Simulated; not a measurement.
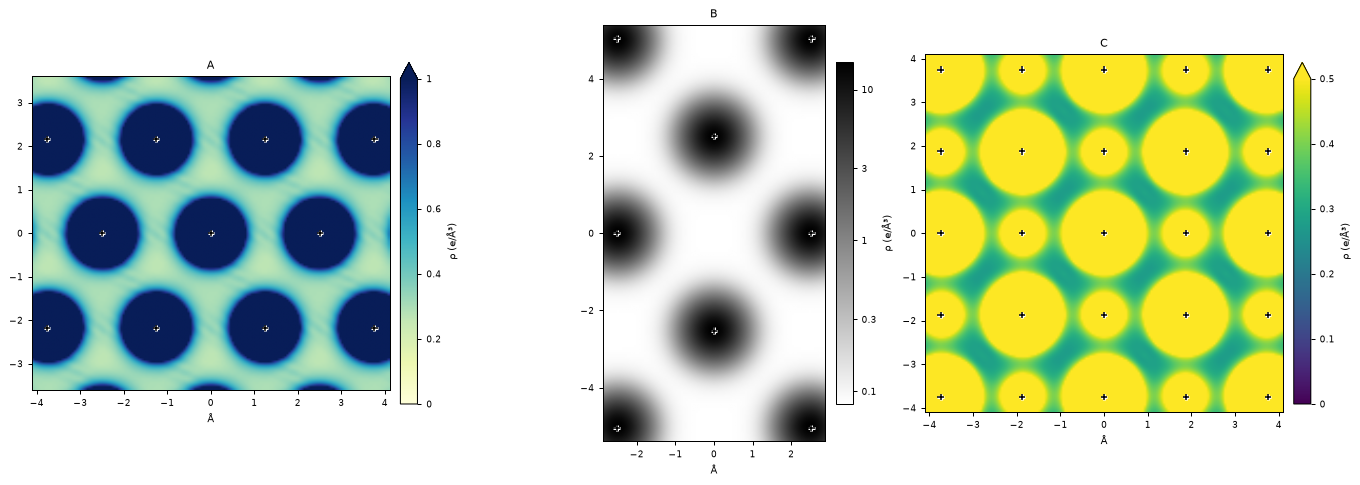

The valence electron density of 3 systems, each on a plane through atoms (crosses mark nuclei in the plane).

All numbers below come from an electronic-structure code, DFT, PBE, PAW with the program's default frozen-core files, scalar-relativistic.

System 1: Eu, the (001) plane of the conventional cell. Space group Fm-3m; a cell that goes back to a database of computed crystals (as listed there, or changed since), not necessarily the ambient phase; computed pressure about 6 GPa in this cell; no Hubbard U on the f states and no spin–orbit coupling; spin-polarised.

System 2: CoH, the (100) plane of the conventional cell. Space group Fm-3m; a cell that goes back to a database of computed crystals (as listed there, or changed since), not necessarily the ambient phase; computed pressure about −11 GPa in this cell; computed without spin polarisation.

```yaml
crystal:
  lattice:
    - [3.74636, 0.00000, 0.00000]
    - [0.00000, 3.74636, 0.00000]
    - [0.00000, 0.00000, 3.74636]
  atoms:
    - { symbol: Co, position: [0.00000, 0.00000, 0.00000] }
    - { symbol: Co, position: [0.50000, 0.50000, 0.00000] }
    - { symbol: Co, position: [0.50000, 0.00000, 0.50000] }
    - { symbol: Co, position: [0.00000, 0.50000, 0.50000] }
    - { symbol: H, position: [0.50000, 0.00000, 0.00000] }
    - { symbol: H, position: [0.00000, 0.50000, 0.00000] }
    - { symbol: H, position: [0.00000, 0.00000, 0.50000] }
    - { symbol: H, position: [0.50000, 0.50000, 0.50000] }
```

System 3: Co, the (001) plane of the conventional cell. Space group P6₃/mmc; computed pressure about −5 GPa in this cell; spin-polarised.

Question: Which map belongs to which system?

Answer: Panel A is system 3, Co: the plane holds Co. Co–Co (2.51 Å): the density is about 0.35 e/Å³ at the midpoint. Panel B is system 1, Eu: the plane holds Eu. Eu–Eu (3.57 Å): the density is about 0.1 e/Å³ at the midpoint. Panel C is system 2, CoH: the plane holds Co and H. Co–H (1.87 Å): ρ is about 0.57 e/Å³ halfway.

Timing: 3 timed runs behind this took 1.5 to 3.4 s of wall time each, on 1 to 4 threads of AMD EPYC 7B13 (Zen 3) or Intel Xeon 6975P-C (Granite Rapids). Launch command of the longest: `dft run input.yaml --threads 1 --pin off --max-ram 3072MiB --backend cpu --events-out ev --progress --plain --runs-dir out`. The hosts were shared, so the times are rough. The program was a development build.
